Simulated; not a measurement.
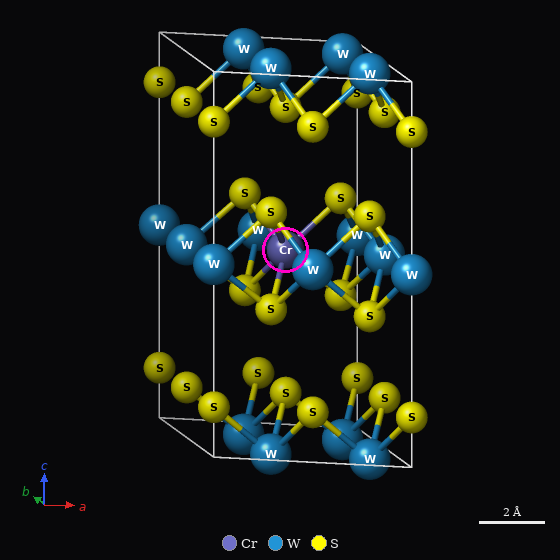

The image is a ball-and-stick drawing of a crystal, viewed slightly off an axis. The supercell is outlined; an atom on or near a face, edge or corner is repeated at each equivalent position. The host is WS₂, in a cell of 24 sites, and the cell is neutral. A ring marks the defect's site.

What defect is present?

Chromium on a tungsten site (a substitutional impurity). It is bonded to six S in a trigonal prismatic arrangement at about 2.3 Å. Some metal-metal contacts may not be counted.

The numbers come from DFT PBE+D3(BJ), scalar-relativistic, plane waves, PAW, using 420 eV cutoff, a 3×3×2 mesh of k-points, Gaussian smearing of 0.01 eV, collinear spins.

Does the defect carry a magnetic moment?

No net moment in this solution.

The atoms were relaxed in the host's cell with DFT PBE+D3(BJ), scalar-relativistic, plane waves, PAW.

Run time: the PBE+D3(BJ) relaxation behind this (24 atoms in its input) took 1.8 min on 4 threads of AMD EPYC 7R43 (Zen 3), with a peak memory of 1.5 GiB. The machine was shared, and the program was a development build.
